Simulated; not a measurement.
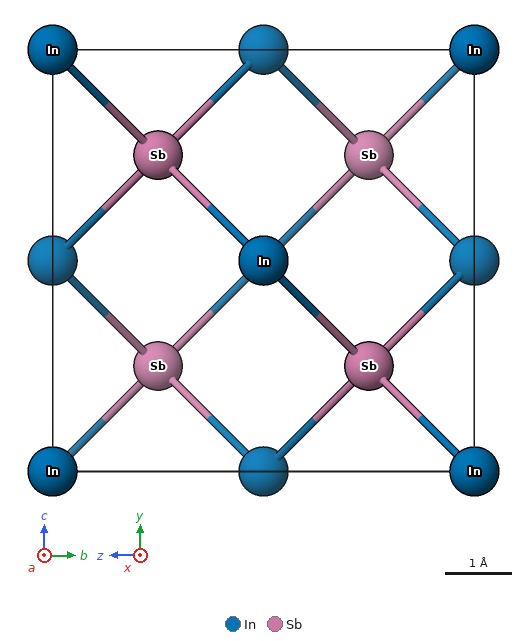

Energy scan for solid InSb (F-43m), in which the cell is strained along z alone, with the atoms kept at their fractional coordinates. x, y and z are the Cartesian axes of the input. The picture shows the reference cell. A ball-and-stick model of the conventional cell (4 times the calculation's cell), seen along the a axis. Lengths and directions refer to the drawn axes.

All numbers below come from DFT PBE, scalar-relativistic, plane waves, PAW. (plane-wave cutoff 420 eV; k-point mesh 12 × 12 × 12; occupations gaussian; smearing width 0.15 eV; no spin polarisation). Energies (free energies at the smearing named) are counted from the cell as listed in its source, which wasn't relaxed.

```xyz
2
Lattice="0.0000 3.2391 3.2391 3.2391 0.0000 3.2391 3.2391 3.2391 0.0000" Properties=species:S:1:pos:R:3 pbc="T T T"
In    0.0000    0.0000    0.0000
Sb    4.8586    4.8586    4.8586
```

> Give the energy at each point (the strain: −0.0200, −0.0150, −0.0100, −0.0050, 0.0000, 0.0050, 0.0100, 0.0150, 0.0175, 0.0200).

```
 strain  E − E(ref) (meV/atom)
−0.0200                   16.3
−0.0150                   11.6
−0.0100                    7.4
−0.0050                    3.5
 0.0000                    0.0
 0.0050                   −3.2
 0.0100                   −5.9
 0.0150                   −8.4
 0.0175                   −9.5
 0.0200                  −10.5
```

The lowest computed point lies at the strain 0.02 (−10.5 meV/atom). The energy is still falling at the end of the range, so the minimum along this coordinate lies there or beyond. At the ends of the scan the energy is 16.3 meV/atom (−0.02) and −10.5 meV/atom (0.02). The unrelaxed reference is under a pressure of 3.1 GPa, which tilts the curve. The distortion takes the space group from F-43m to I-4m2. At the strain −0.02 the cell of the drawing goes b 6.478 → 6.349 Å.

Run times: 10 of the runs behind this (PBE single point; inputs of 2 atoms) needed 12 to 24 s of wall time each (median 15 s), on one thread of Intel Xeon Platinum 8488C (Sapphire Rapids) or Intel Xeon at 2.5 GHz (Skylake/Cascade Lake). Launch command: `dft run input.yaml --threads 1 --pin off --max-ram 2560MiB --backend cpu --events-out ev --progress --plain --runs-dir out`. The hosts were shared with other jobs. The program was a development build.
